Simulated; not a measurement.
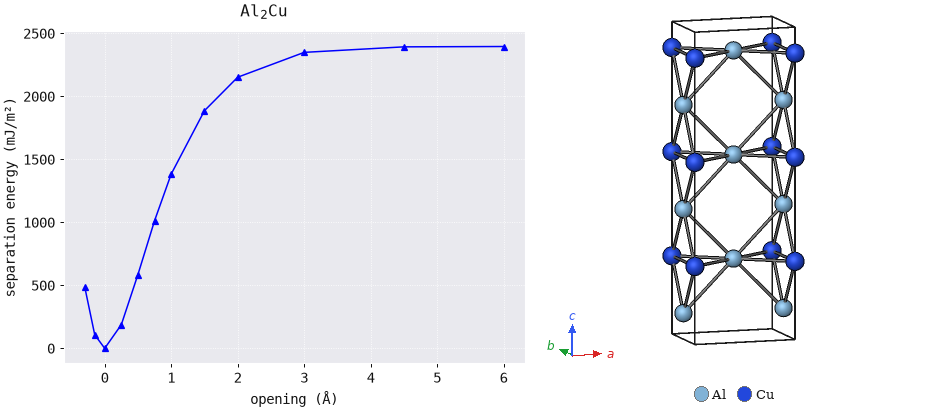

The picture above shows the separation energy against opening for Al₂Cu, space group P4/mmm (No. 123). The cell is drawn beside the plot.

The given structure:
```xyz
9
Lattice="0.0000 -4.0842 0.0000 0.0000 0.0000 -2.8464 12.2525 0.0000 0.0000" Properties=species:S:1:pos:R:3 pbc="T T T"
Al    1.0208    0.0000   -1.4232
Al    5.1050    0.0000   -1.4232
Al    9.1892    0.0000   -1.4232
Al   11.2313   -2.0421   -1.4232
Al    3.0629   -2.0421   -1.4232
Al    7.1471   -2.0421   -1.4232
Cu    3.0629   -4.0842    0.0000
Cu    7.1471   -4.0842    0.0000
Cu   11.2313   -4.0842    0.0000
```

Calculation: rigid opening of a crystal across a plane by lengthening cell vector c along the normal, one cut a cell, unrelaxed, by plane-wave density functional theory with PAW datasets, free energies less that of the undisturbed cell; scalar-relativistic. Level: PBEsol, no spin polarisation.

```csv
setting,value
wave cutoff,420 eV
k mesh,11×16×4
occupations,Gaussian
smearing width,0.15 eV
k shift,"(0, 0, 0) (mesh steps)"
start,relaxed
height of the cut,0 (fraction of cell vector c)
```

From this curve and the settings, what does the calculation give for the traction at the same points?

The traction goes from −36.59 GPa at opening −0.30 Å to 0.01 GPa at 6.00 Å, not monotonically, with a high of 17.37 GPa at 0.50 Å.

| opening (Å) | traction (GPa) |
| --- | --- |
| −0.30 | −36.59 |
| −0.15 | −15.13 |
| 0.00 | −0.27 |
| 0.25 | 13.31 |
| 0.50 | 17.37 |
| 0.75 | 16.24 |
| 1.00 | 13.23 |
| 1.50 | 7.29 |
| 2.00 | 3.71 |
| 3.00 | 0.85 |
| 4.50 | 0.05 |
| 6.00 | 0.01 |

Time and hardware: 12 of the runs behind this (PBEsol single point; inputs of 9 atoms) took 33 to 70 s of wall time each (median 53 s), on 2 threads of Intel Xeon at 2.7 GHz. Launch command: `dft run input.yaml --threads 2 --pin off --max-ram 5120MiB --backend cpu --events-out ev --progress --plain --runs-dir out`. The hosts were shared with other jobs. The program was a development build.
